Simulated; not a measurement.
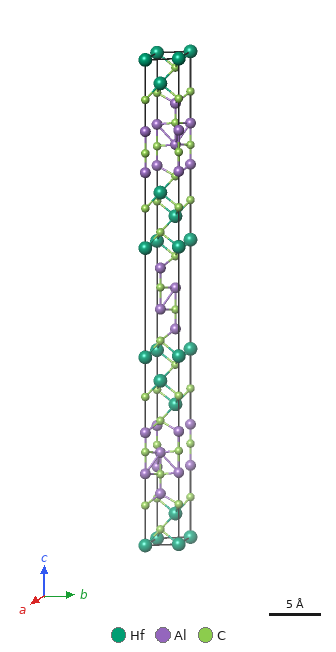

The starting point is a crystal of Hf₃Al₄C₆ (set up in R-3m) in its unrelaxed database cell. The picture is a ball-and-stick view of the conventional cell (3 times the calculation's cell), seen slightly off an axis. Lengths and directions refer to the drawn axes.

These are results of DFT PBE, scalar-relativistic, plane waves, PAW, not measurements. Set-up: plane-wave cutoff 420 eV; k-point mesh 12 × 12 × 12; occupations gaussian; smearing width 0.1 eV; no spin polarisation.

Now this is done to it. The cell is strained by +3.8 % along c and +0.8 % across it (volume +5.5 %) and atoms are displaced by up to 0.16 Å (root mean square over those that move 0.11 Å) relative to the cell. No relaxation follows.

> Predict the response.

It costs 108 meV per atom. The pressure goes from 0.2 to −5.8 GPa. The principal stresses (compression positive) are −9.5 GPa along c and −4.0 GPa across it. The largest forces, 2.7 eV/Å, act on 2 Hf atoms of the calculation's cell. The forces mostly point back along the displacements (cosine −0.95). Some distances before and after: Al–C 1.949 → 1.967 to 2.144 Å, Al–C 2.193 → 2.009 Å, Al–Al 2.678 → 2.555 Å, C–Hf 2.365 → 2.452 Å. The space group stays R-3m (No. 166).

The changed structure in the same view:

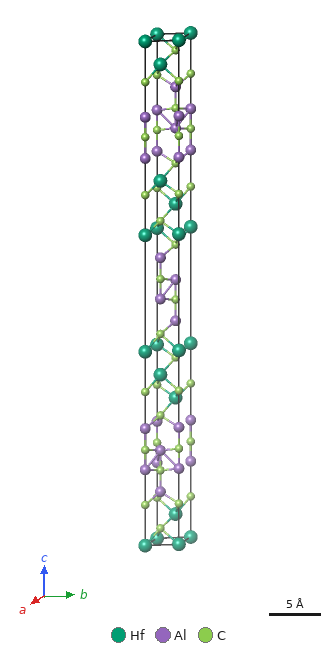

Of two timed runs behind this (PBE single point; inputs of 13 atoms), the shorter took 64 s of wall time and the longer 67 s, on 2 threads of AMD EPYC 7R43 (Zen 3). Launch command: `dft run input.yaml --threads 2 --pin off --max-ram 3584MiB --backend cpu --events-out ev --progress --plain --runs-dir out`. The hosts were shared, so the times are rough. The program was a development build.
